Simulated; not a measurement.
**MgO: single-point calculation (part 2 of 2)**

The same run, continued: MgO (slab, 24 atoms in the cell); DFT PBE+D3(BJ), scalar-relativistic, plane waves, PAW, no spin polarisation; cutoff 420 eV, 3×3×1 k-mesh, Gaussian smearing of 0.05 eV. The structure derives from an entry of the Crystallography Open Database. It belongs to a series of runs on one base structure; here: the slab at its places in the relaxed adsorbed structure.

Geometry of the input (Å; fractional positions):
```
5.9506  0.0000  0.0000
-2.9753  5.1534  0.0000
0.0000  0.0000  26.3136
O  0.1667  0.3333  0.3040
O  0.1667  0.8333  0.3040
O  0.6667  0.3333  0.3040
O  0.6667  0.8333  0.3040
Mg 0.3333  0.1667  0.3502
Mg 0.3333  0.6667  0.3502
Mg 0.8333  0.1667  0.3502
Mg 0.8333  0.6667  0.3502
O  0.5000  0.5000  0.3963
O  0.5000  0.0000  0.3963
O  -0.0000  0.5000  0.3963
O  0.0000  0.0000  0.3963
Mg 0.6666  0.3334  0.4388
Mg 0.6666  0.8333  0.4389
Mg 0.1667  0.3334  0.4389
Mg 0.1667  0.8333  0.4388
O  0.8332  0.6667  0.4902
O  0.8332  0.1665  0.4905
O  0.3335  0.6667  0.4904
O  0.3333  0.1667  0.4905
Mg -0.0001  0.5003  0.5333
Mg -0.0003  -0.0005  0.5335
Mg 0.5003  0.5003  0.5336
Mg 0.4998  -0.0003  0.5337
```

**Output, continued**
```
  k-point 0: bands = ["-78.3897", "-78.3851", "-78.3839", "-78.3817", "-77.3541", "-77.3494", "-77.3476", "-77.3433", "-75.4213", "-75.4155", "-75.4154", "-75.4153", "-45.1856", "-45.1848", "-45.1842", "-45.1396", "-45.1384", "-45.1377", "-45.1373", "-45.1280", "-45.1270", "-45.1253", "-45.1245", "-45.1243", "-44.1464", "-44.1444", "-44.1431", "-44.1243", "-44.1133", "-44.1115", "-44.1073", "-44.0958", "-44.0946", "-44.0935", "-44.0796", "-44.0793", "-42.2166", "-42.2165", "-42.2165", "-42.1792", "-42.1664", "-42.1663", "-42.1663", "-42.1662", "-42.1661", "-42.1661", "-42.1516", "-42.1516", "-22.2880", "-21.4029", "-21.3978", "-21.3947", "-21.1442", "-20.3995", "-20.3991", "-20.3989", "-18.1203", "-17.5202", "-17.5202", "-17.5202", "-9.5495", "-9.5464", "-9.5415", "-9.2573", "-8.6723", "-8.6705", "-8.6694", "-7.2402", "-7.2374", "-7.2360", "-6.9558", "-6.5755", "-6.5751", "-6.5744", "-6.3076", "-6.3072", "-6.3068", "-5.9056", "-5.9054", "-5.5999", "-5.5997", "-5.5996", "-4.9409", "-4.9408", "-4.3577", "-4.3576", "-4.3575", "-4.2998", "-2.9871", "-2.5997", "-2.5996", "-2.5994", "-2.4305", "-2.4305", "-2.4305", "-1.9184", "-1.9184", "-0.5977", "-0.5927", "-0.5832", "0.4055", "0.6441", "0.6539", "0.6596", "1.8620", "2.5441", "3.1546", "3.9677", "3.9749", "3.9823", "4.5677", "4.5906", "4.5944", "4.6010", "5.6778", "5.6829", "5.6929", "5.9490", "6.3491", "6.3531"]
  k-point 1: bands = ["-78.3884", "-78.3860", "-78.3840", "-78.3821", "-77.3531", "-77.3493", "-77.3484", "-77.3435", "-75.4198", "-75.4169", "-75.4155", "-75.4153", "-45.1774", "-45.1770", "-45.1700", "-45.1469", "-45.1460", "-45.1403", "-45.1350", "-45.1339", "-45.1298", "-45.1280", "-45.1270", "-45.1258", "-44.1382", "-44.1343", "-44.1288", "-44.1215", "-44.1142", "-44.1129", "-44.1078", "-44.1045", "-44.1016", "-44.0954", "-44.0916", "-44.0826", "-42.2081", "-42.2079", "-42.2004", "-42.1760", "-42.1748", "-42.1747", "-42.1694", "-42.1678", "-42.1663", "-42.1662", "-42.1626", "-42.1552", "-22.0828", "-21.6397", "-21.4100", "-21.4031", "-20.9728", "-20.6020", "-20.4011", "-20.4010", "-17.9802", "-17.6811", "-17.5209", "-17.5208", "-9.1544", "-9.1457", "-8.9354", "-8.8494", "-8.4070", "-8.3803", "-8.3762", "-7.4048", "-7.4012", "-7.3981", "-7.3743", "-7.1067", "-7.1058", "-6.4370", "-6.4191", "-6.2317", "-6.2306", "-6.2262", "-6.1170", "-6.1152", "-6.0851", "-5.9792", "-5.4457", "-5.1171", "-4.0914", "-4.0913", "-3.8683", "-3.7101", "-2.8508", "-2.8491", "-2.8490", "-2.6882", "-2.6628", "-2.5588", "-2.5586", "-2.3592", "-2.3084", "-2.0527", "-1.0043", "-0.9997", "1.3218", "2.0193", "2.0243", "2.5552", "2.5663", "3.3563", "3.6691", "3.9453", "4.4228", "4.4949", "4.4981", "4.8387", "4.8479", "5.0845", "5.0924", "5.3726", "5.7593", "5.7651", "6.0435", "6.1102"]
  k-point 2: bands = ["-78.3885", "-78.3851", "-78.3849", "-78.3819", "-77.3530", "-77.3499", "-77.3479", "-77.3435", "-75.4198", "-75.4169", "-75.4154", "-75.4154", "-45.1781", "-45.1762", "-45.1701", "-45.1475", "-45.1452", "-45.1405", "-45.1353", "-45.1339", "-45.1291", "-45.1280", "-45.1278", "-45.1254", "-44.1376", "-44.1350", "-44.1288", "-44.1214", "-44.1150", "-44.1121", "-44.1080", "-44.1042", "-44.1022", "-44.0951", "-44.0911", "-44.0829", "-42.2080", "-42.2080", "-42.2004", "-42.1760", "-42.1748", "-42.1747", "-42.1695", "-42.1678", "-42.1663", "-42.1662", "-42.1626", "-42.1552", "-22.0828", "-21.6397", "-21.4087", "-21.4044", "-20.9728", "-20.6021", "-20.4012", "-20.4010", "-17.9802", "-17.6811", "-17.5208", "-17.5208", "-9.1528", "-9.1474", "-8.9352", "-8.8495", "-8.4072", "-8.3788", "-8.3774", "-7.4044", "-7.4024", "-7.3974", "-7.3741", "-7.1064", "-7.1059", "-6.4369", "-6.4192", "-6.2315", "-6.2308", "-6.2261", "-6.1165", "-6.1156", "-6.0853", "-5.9792", "-5.4458", "-5.1171", "-4.0914", "-4.0913", "-3.8683", "-3.7101", "-2.8508", "-2.8491", "-2.8490", "-2.6882", "-2.6628", "-2.5588", "-2.5587", "-2.3593", "-2.3084", "-2.0527", "-1.0035", "-1.0003", "1.3218", "2.0210", "2.0224", "2.5554", "2.5662", "3.3563", "3.6691", "3.9453", "4.4226", "4.4964", "4.4969", "4.8392", "4.8476", "5.0846", "5.0923", "5.3726", "5.7617", "5.7626", "6.0438", "6.1101"]
  k-point 4: bands = ["-78.3884", "-78.3860", "-78.3840", "-78.3821", "-77.3529", "-77.3502", "-77.3476", "-77.3436", "-75.4198", "-75.4169", "-75.4154", "-75.4154", "-45.1776", "-45.1768", "-45.1700", "-45.1469", "-45.1460", "-45.1403", "-45.1351", "-45.1339", "-45.1298", "-45.1280", "-45.1270", "-45.1257", "-44.1368", "-44.1359", "-44.1287", "-44.1213", "-44.1154", "-44.1116", "-44.1082", "-44.1036", "-44.1031", "-44.0949", "-44.0907", "-44.0833", "-42.2080", "-42.2080", "-42.2004", "-42.1760", "-42.1748", "-42.1747", "-42.1695", "-42.1678", "-42.1663", "-42.1662", "-42.1626", "-42.1552", "-22.0828", "-21.6398", "-21.4072", "-21.4058", "-20.9728", "-20.6020", "-20.4013", "-20.4008", "-17.9802", "-17.6811", "-17.5209", "-17.5208", "-9.1507", "-9.1494", "-8.9352", "-8.8496", "-8.4072", "-8.3786", "-8.3776", "-7.4043", "-7.4026", "-7.3974", "-7.3740", "-7.1067", "-7.1057", "-6.4370", "-6.4191", "-6.2314", "-6.2310", "-6.2261", "-6.1162", "-6.1160", "-6.0852", "-5.9792", "-5.4457", "-5.1171", "-4.0914", "-4.0913", "-3.8683", "-3.7101", "-2.8508", "-2.8491", "-2.8490", "-2.6882", "-2.6628", "-2.5588", "-2.5587", "-2.3593", "-2.3084", "-2.0527", "-1.0024", "-1.0014", "1.3218", "2.0209", "2.0225", "2.5555", "2.5662", "3.3563", "3.6690", "3.9453", "4.4226", "4.4949", "4.4985", "4.8417", "4.8450", "5.0846", "5.0923", "5.3725", "5.7609", "5.7635", "6.0435", "6.1101"]
```

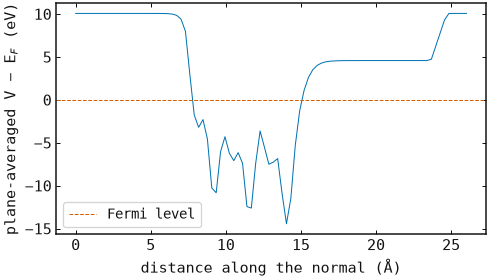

Fig. 1: Plane average of the electrostatic potential energy of an electron across the cell, from the Fermi level. The vacuum level lies 4.57 eV above the Fermi level on the upper side and 10.07 eV on the lower.

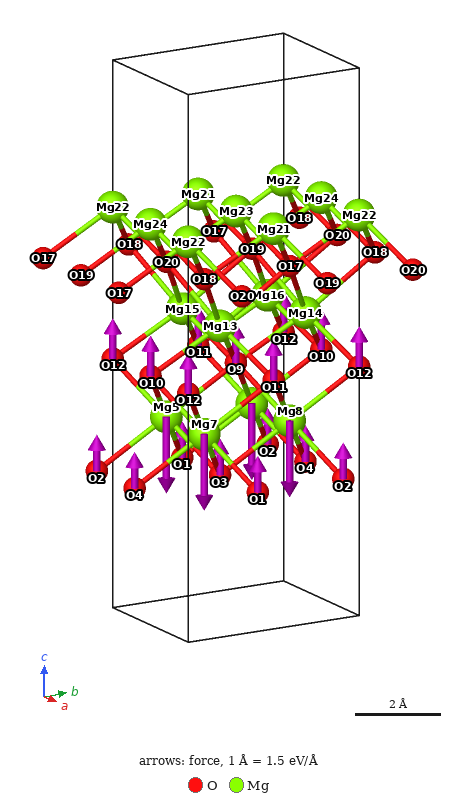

Fig. 2: Forces on the atoms as pink arrows (ball-and-stick view of the cell of the calculation, with the vacuum cut short, seen slightly off an axis; bonded neighbours outside the cell are drawn too; atoms are numbered from 1 in the order of the input); the smallest are left out. The largest act on Mg5, Mg6, Mg7, Mg8 (2.74 eV/Å); O10, O11, O12 (1.44 eV/Å); O9 (1.44 eV/Å); O1, O2, O3, O4 (1.30 eV/Å). The geometry is not a stationary point of this energy.

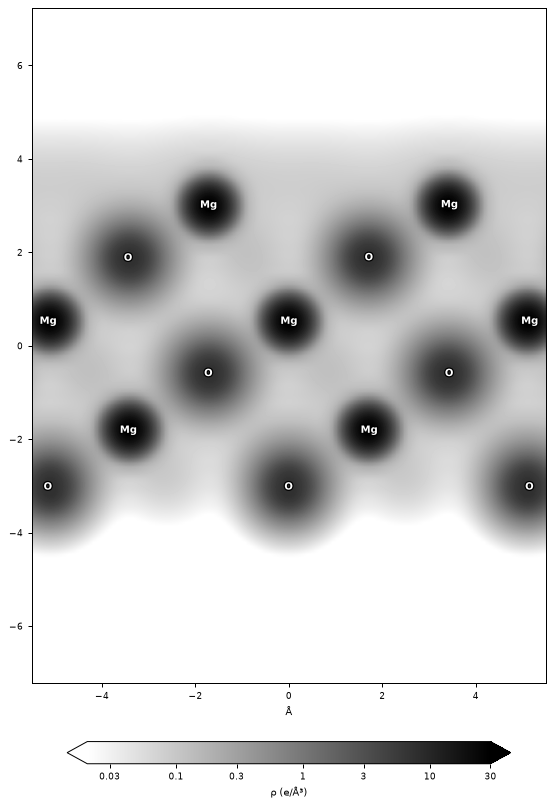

Fig. 3: Valence electron density on the (110) plane of the calculation cell, a cut from vacuum to vacuum. Atoms in the plane: O and Mg. Mg–O (2.05 Å): ρ at the midpoint is about 0.39 e/Å³. Mg–O (2.10 Å): the density is about 0.33 e/Å³ at the midpoint. Mg–O (2.18 Å): the density is about 0.28 e/Å³ at the midpoint. The density dies away to nearly zero in the vacuum. The plotted fields are those of the smooth pseudo-waves, so they aren't physical inside the PAW spheres.

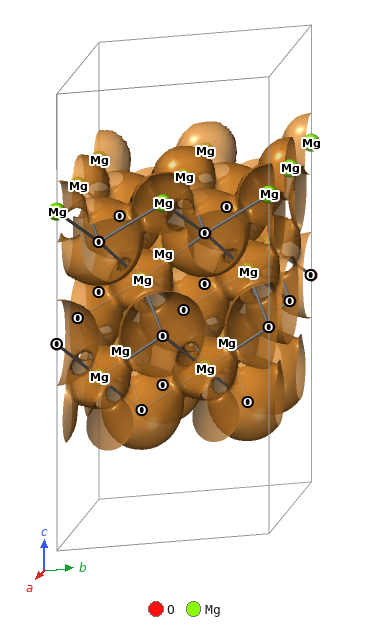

Fig. 4: Isosurface of the valence electron density at 0.2 e/Å³ (orange), seen slightly off an axis. Sticks mark near contacts. At this value the density is joined into sheets; it holds about 90 % of the electrons treated as valence (semicore included). On the grid the lowest density along these lines, outside the cores, is 0.33 e/Å³ (Mg–O, 2.05 Å), 0.28 e/Å³ (Mg–O, 2.10 Å) and 0.23 e/Å³ (Mg–O, 2.18 Å).

**Summary**

```csv
quantity,value
outcome,converged
electrons treated,192
free energy,−29912.9480 eV
"work function, top face",4.57 eV
"work function, bottom face",10.07 eV
Fermi energy,−2.376 eV
gap on the k-point mesh,none (metallic)
work function (upper face),4.57 eV
largest force (length of the vector),2.742 eV/Å
hardware,"4 threads of Arm Neoverse V2, 24 GiB of memory available, shared host"
wall time,20 s (CPU time 76 s)
peak memory,1.9 GiB
```
